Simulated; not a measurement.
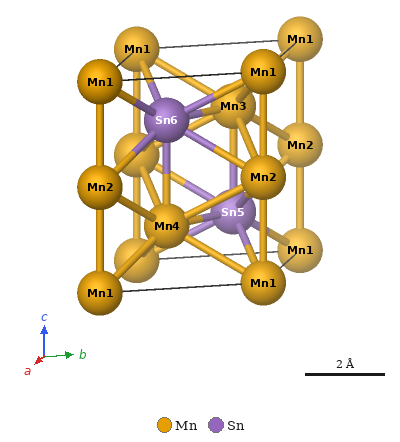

The structure of the first run (ball-and-stick view of the cell of the calculation, seen slightly off an axis; atoms are numbered from 1 in the order of the input).

# Mn2Sn: one change and its effect

System: Mn2Sn (P6₃/mmc, 6 atoms in the cell).
Method of the first run: DFT PBE, scalar-relativistic, plane waves, PAW, spin-polarised.

The structure derives from an entry of the Crystallography Open Database. Text and figures count atoms from 1; the logs count them from 0 in places.

The input, the first run:
```yaml
crystal:
  lattice:
    - [4.3799994507, 0.0, 0.0]
    - [-2.1899997253, 3.7931907929, 0.0]
    - [0.0, 0.0, 5.5]
  atoms:
    - { symbol: Mn, position: [0.0, 0.0, 0.0], spin: 3.34 }
    - { symbol: Mn, position: [0.0, 0.0, 0.5], spin: 3.34 }
    - { symbol: Mn, position: [0.3333333333, 0.6666666667, 0.75], spin: 3.08 }
    - { symbol: Mn, position: [0.6666666667, 0.3333333333, 0.25], spin: 3.08 }
    - { symbol: Sn, position: [0.3333333333, 0.6666666667, 0.25] }
    - { symbol: Sn, position: [0.6666666667, 0.3333333333, 0.75] }
basis:
  ecutwfc: 420
kpoints:
  mp_grid: { grid: [3, 3, 1] }
hamiltonian:
  xc: pbe
scf:
  occupations: { method: gaussian, width: 0.1 }
output:
  forces: true
  stress: true
  eigenvalues: true
  populations: true
magnetization:
  spin_polarized: true
relax:
  adjacent_minimum: "off"
  f_tol: 0.01
  max_steps: 60
  cell: { stress_tol: 0.05 }
```

Command:
```bash
dft run input.yaml --threads 1 --pin off --max-ram 2560MiB --backend cpu --events-out ev --progress --plain --runs-dir out
```

Hardware: 1 thread of Intel Xeon @ 2.70GHz, 189 GiB of memory available, shared host.

Output, shortened to warnings, some set-up lines, iterations and results (the first run):
```
Basis set: ecut = 420 eV, 1813 PW (Γ), exchange–correlation on 60×60×80 points (8 copies of the dense FFT grid, shifted against one another)
Symmetry: 24 space group operations
k-points: 3 of 9
Initial density: superposition of atomic densities (chi_scale 0.1, normalization cell)
[...]
SCF iter   1: F=—  HF=-27639.427447 eV  |F-HF|=—  |Δ(HF+E_count)|=         —  Δρ=2.93e-2 (↑2.25e-2 ↓2.93e-2)  dr2=1.24e0  dr2_m=2.70e-1  M=12.223 μB ∫|m|=12.657 μB  β_m=0.30  …
SCF iter   2: F=—  HF=-27639.662695 eV  |F-HF|=—  |Δ(HF+E_count)|=   2.35e-1  Δρ=1.93e-2 (↑1.93e-2 ↓1.88e-2)  dr2=5.40e-1  dr2_m=1.97e-1  M=12.352 μB ∫|m|=12.847 μB  β_m=0.46 …
SCF iter   3: F=—  HF=-27640.904287 eV  |F-HF|=—  |Δ(HF+E_count)|=    1.24e0  Δρ=1.65e-2 (↑1.65e-2 ↓1.21e-2)  dr2=4.04e-1  dr2_m=9.51e-2  M=12.284 μB ∫|m|=12.860 μB  β_m=0.72 …
SCF iter   4: F=—  HF=-27641.949742 eV  |F-HF|=—  |Δ(HF+E_count)|=    1.05e0  Δρ=6.68e-3 (↑4.93e-3 ↓6.68e-3)  dr2=4.55e-2  dr2_m=2.32e-2  M=12.001 μB ∫|m|=12.698 μB  β_m=0.87 …
SCF iter   5: F=—  HF=-27641.964219 eV  |F-HF|=—  |Δ(HF+E_count)|=         —  Δρ=6.37e-3 (↑6.37e-3 ↓4.38e-3)  dr2=4.70e-2  dr2_m=1.14e-2  M=12.000 μB ∫|m|=12.666 μB  β_m=0.87 …
[... 78 lines ...]
SCF iter   5: F=—  HF=-27642.238020 eV  |F-HF|=—  |Δ(HF+E_count)|=  7.28e-12  Δρ=3.62e-8 (↑3.62e-8 ↓3.38e-8)  dr2=6.07e-12  dr2_m=1.26e-13  M=13.111 μB ∫|m|=13.921 μB  …
SCF iter   6: F=—  HF=-27642.238020 eV  |F-HF|=—  |Δ(HF+E_count)|=  3.64e-12  Δρ=5.24e-8 (↑5.24e-8 ↓1.95e-8)  dr2=4.00e-12  dr2_m=5.25e-13  M=13.111 μB ∫|m|=13.921 μB  …
SCF iter   7: F=-27642.238020 eV  HF=-27642.238020 eV  |F-HF|=0.00e0  |Δ(HF+E_count)|=  3.64e-12  Δρ=3.75e-8 (↑2.61e-8 ↓3.75e-8)  dr2=5.24e-12  dr2_m=5.00e-14  M=13.111 μB …
SCF 8 converged in 7 iterations: F = -27642.238020 eV  dr2 = 5.24e-12
relax step   8: F+E_penalty+E_count = -27642.23801958 eV  Δ(F+E_penalty+E_count) = -9.921e-9 eV  max|allowed force component| = 5.860e-17 eV/Å  Δτ_max = 0.0000 Å  P = +0.001 …
basis re-selected at this cell: Δ(F+E_penalty+E_count) = -9.921e-9 eV, ΔP = +0.000 GPa vs the last step (what re-selecting the basis moved, of the pressure what is left beyond the Pulay correction that the steps carried, after the strain that the cell walked since its last selection, with what the …
SCF converged after 7 iterations
Magnetization: 13.1112 μB (50.5556 up, 37.4444 down)
Absolute magnetization: 13.9260 μB (∫|ρ↑−ρ↓|, with the PAW one-centre terms)
Spin contamination: 0.2938 ħ² per cell (⟨S²⟩ above its minimum at these occupations)
Per-site moments (μB) at R_I (Å): [(3.370545491487357, 1.2029993813204274), (3.370545491487356, 1.2029993813204274), (3.144253810150939, 1.0590774782321186), (3.144253810150938, 1.0590774782321186), (-0.08227080040784902, 1.0590774782321186), (-0.08227080040784894, 1.0590774782321186)]
Free energy (F): -27642.238020 eV
Harris-Foulkes:  -27642.238020 eV  (|F-HF|=0.00e0)
Internal energy: -27642.225958 eV  (E = F + TS)
E sigma→0 (E₀):  -27642.231989 eV
Entropy (-TS):   -0.012061 eV (-2.010 meV/atom)
Fermi energy:    14.811084 eV
--- Per-component energies (eV) ---
  E_band       = -1004.115049
  E_kinetic    = 1591.901761
  E_local      = -9113.084377  (includes V_loc(G=0)·N_el)
  E_nonlocal   = 926.092980
  E_hartree    = 4151.246013
  E_xc         = -1214.680788
  E_vxc        = -768.110752  (∫ρ·V_xc dr)
  E_paw        = -13496.903350  (= ΣΔE_a)
  E_vpaw       = -1943.406629  (= ΣTr[D̂ρ^β])
  E_aug_tail   = -0.000040  (compensation charges beyond the density's cutoff)
  E_ewald      = -10486.798158
  E_smearing   = -0.012061  (= −TS)
  E_closure    = 0.000000  (closes the sum)
  Σ components = -27642.238020   (vs F -27642.238020, Δ=0.00e0)
--- Forces (eV/Å), atoms counted from 1 ---
  atom   1  Mn    -0.00000000     0.00000000     0.00000000
  atom   2  Mn     0.00000000     0.00000000     0.00000000
  atom   3  Mn    -0.00000000     0.00000000     0.00000000
  atom   4  Mn    -0.00000000     0.00000000     0.00000000
  atom   5  Sn    -0.00000000     0.00000000     0.00000000
  atom   6  Sn     0.00000000    -0.00000000     0.00000000
  max |Σ_I F_I| component: 1.85e-17 eV/Å
--- Stress (GPa, compression-positive) ---
       -0.000017       0.000000       0.000000
        0.000000      -0.000017       0.000000
        0.000000       0.000000       0.001565
[...]
```

The input of the second run differs as follows (lines with − go, lines with + come):
```diff
-  mp_grid: { grid: [3, 3, 1] }
+  mp_grid: { grid: [1, 1, 1] }
```

How does the second run compare with the first run?

The free energy of the second run is 673.3 meV per atom higher, which measures how much it depends on this numerical setting. The net moment of the cell goes from 13.11 to 9.99 μB. The volume per atom goes from 16.65 to 15.18 Å³. The SCF takes 59 iterations over all geometry steps against 72. The irreducible k-points go from 3 to 1. On the same kind of shared host the second run took about 0.46 times as long.

Output, shortened to warnings, some set-up lines, iterations and results (the second run):
```
Basis set: ecut = 420 eV, 1813 PW (Γ), exchange–correlation on 60×60×80 points (8 copies of the dense FFT grid, shifted against one another)
Symmetry: 24 space group operations
k-points: 1
Initial density: superposition of atomic densities (chi_scale 0.1, normalization cell)
[...]
SCF iter   1: F=—  HF=-27629.916813 eV  |F-HF|=—  |Δ(HF+E_count)|=         —  Δρ=4.26e-2 (↑4.26e-2 ↓2.94e-2)  dr2=1.97e0  dr2_m=7.18e-1  M=9.958 μB ∫|m|=11.478 μB  β_m=0.30  …
SCF iter   2: F=—  HF=-27632.762272 eV  |F-HF|=—  |Δ(HF+E_count)|=    2.85e0  Δρ=2.65e-2 (↑2.65e-2 ↓2.62e-2)  dr2=1.34e0  dr2_m=3.40e-1  M=9.854 μB ∫|m|=11.458 μB  β_m=0.60  …
SCF iter   3: F=—  HF=-27637.174803 eV  |F-HF|=—  |Δ(HF+E_count)|=    4.41e0  Δρ=1.36e-2 (↑1.36e-2 ↓1.27e-2)  dr2=4.14e-1  dr2_m=7.14e-2  M=9.792 μB ∫|m|=11.348 μB  β_m=0.75  …
SCF iter   4: F=—  HF=-27637.887684 eV  |F-HF|=—  |Δ(HF+E_count)|=   7.13e-1  Δρ=1.64e-2 (↑4.73e-3 ↓1.64e-2)  dr2=2.09e-1  dr2_m=6.20e-2  M=9.779 μB ∫|m|=11.098 μB  β_m=0.88  …
SCF iter   5: F=—  HF=-27638.058447 eV  |F-HF|=—  |Δ(HF+E_count)|=         —  Δρ=1.37e-2 (↑1.24e-2 ↓1.37e-2)  dr2=2.71e-2  dr2_m=1.25e-1  M=9.735 μB ∫|m|=10.779 μB  β_m=0.88  …
[... 61 lines ...]
SCF iter   9: F=—  HF=-27638.198385 eV  |F-HF|=—  |Δ(HF+E_count)|=  2.22e-10  Δρ=3.23e-7 (↑3.23e-7 ↓2.11e-7)  dr2=2.12e-10  dr2_m=7.27e-12  M=9.990 μB ∫|m|=10.949 μB  …
SCF iter  10: F=—  HF=-27638.198385 eV  |F-HF|=—  |Δ(HF+E_count)|=  1.06e-10  Δρ=1.05e-7 (↑9.61e-8 ↓1.05e-7)  dr2=3.27e-11  dr2_m=1.24e-12  M=9.990 μB ∫|m|=10.949 μB  …
SCF iter  11: F=-27638.198385 eV  HF=-27638.198385 eV  |F-HF|=1.46e-11  |Δ(HF+E_count)|=  2.91e-11  Δρ=6.09e-8 (↑5.38e-8 ↓6.09e-8)  dr2=1.43e-11  dr2_m=9.34e-14  M=9.990 μB …
SCF 6 converged in 11 iterations: F = -27638.198385 eV  dr2 = 1.43e-11
relax step   6: F+E_penalty+E_count = -27638.19838541 eV  Δ(F+E_penalty+E_count) = +1.393e-3 eV  max|allowed force component| = 2.297e-27 eV/Å  Δτ_max = 0.0000 Å  P = +0.031 …
basis re-selected at this cell: Δ(F+E_penalty+E_count) = +1.393e-3 eV, ΔP = +0.027 GPa vs the last step (what re-selecting the basis moved, of the pressure what is left beyond the Pulay correction that the steps carried, after the strain that the cell walked since its last selection, with what the …
SCF converged after 11 iterations
Magnetization: 9.9898 μB (48.9949 up, 39.0051 down)
Absolute magnetization: 10.9569 μB (∫|ρ↑−ρ↓|, with the PAW one-centre terms)
Spin contamination: 0.1698 ħ² per cell (⟨S²⟩ above its minimum at these occupations)
Per-site moments (μB) at R_I (Å): [(2.996281584889944, 1.1784896097294142), (2.9962815848899425, 1.1784896097294142), (2.081780649845745, 1.021886508767025), (2.081780649845744, 1.021886508767025), (-0.0677367517329839, 1.021886508767025), (-0.06773675173298331, 1.021886508767025)]
Free energy (F): -27638.198385 eV
Harris-Foulkes:  -27638.198385 eV  (|F-HF|=1.46e-11)
Internal energy: -27638.140923 eV  (E = F + TS)
E sigma→0 (E₀):  -27638.169654 eV
Entropy (-TS):   -0.057463 eV (-9.577 meV/atom)
Fermi energy:    17.639199 eV
--- Per-component energies (eV) ---
  E_band       = -810.308275
  E_kinetic    = 1632.564918
  E_local      = -8695.462386  (includes V_loc(G=0)·N_el)
  E_nonlocal   = 929.464454
  E_hartree    = 4034.563502
  E_xc         = -1218.948108
  E_vxc        = -774.215801  (∫ρ·V_xc dr)
  E_paw        = -13511.787243  (= ΣΔE_a)
  E_vpaw       = -1971.786185  (= ΣTr[D̂ρ^β])
  E_aug_tail   = -0.000040  (compensation charges beyond the density's cutoff)
  E_ewald      = -10808.536020
  E_smearing   = -0.057463  (= −TS)
  E_closure    = -0.000000  (closes the sum)
  Σ components = -27638.198385   (vs F -27638.198385, Δ=0.00e0)
--- Forces (eV/Å), atoms counted from 1 ---
  atom   1  Mn     0.00000000    -0.00000000     0.00000000
  atom   2  Mn     0.00000000    -0.00000000    -0.00000000
  atom   3  Mn     0.00000000    -0.00000000    -0.00000000
  atom   4  Mn    -0.00000000     0.00000000     0.00000000
  atom   5  Sn    -0.00000000    -0.00000000     0.00000000
  atom   6  Sn     0.00000000     0.00000000     0.00000000
  max |Σ_I F_I| component: 1.24e-27 eV/Å
--- Stress (GPa, compression-positive) ---
        0.025872      -0.000000       0.000000
       -0.000000       0.025872       0.000000
        0.000000       0.000000       0.039827
[...]
```

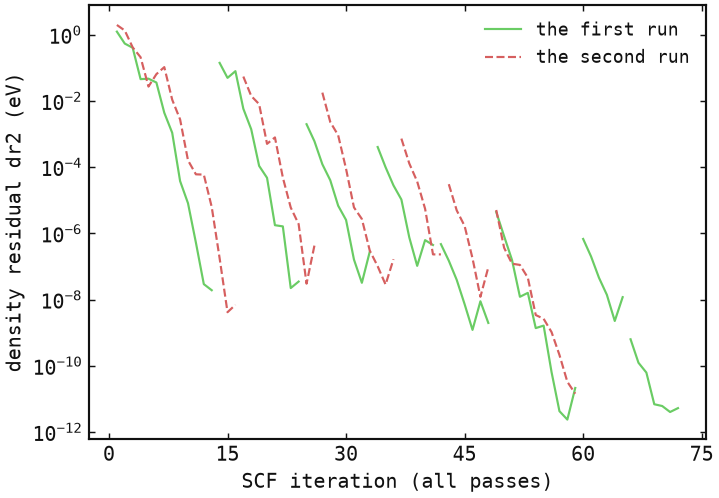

Convergence of the two runs: density residual dr2 against the SCF iteration. A break in a curve parts two SCF passes. The first run takes 72 iterations in all, and the second run takes 59.

The two runs side by side:

```tsv
quantity	the first run	the second run
outcome	converged	converged
free energy per atom (eV)	−4607.0397	−4606.3664
energy per atom, smearing taken to zero (eV)	−4607.0387	−4606.3616
gap on the mesh (eV)	0.00	0.00
net moment of the cell (μB)	13.11	9.99
absolute moment of the cell (μB)	13.93	10.96
pressure (GPa)	0.00	0.03
volume per atom (Å³)	16.65	15.18
largest force (eV/Å)	0.000	0.000
SCF iterations	72	59
irreducible k-points	3	1
wall time (shared host)	29 s	13 s
```

For both runs: The k-point mesh may be coarse for a cell of this size, so the results may not be converged.
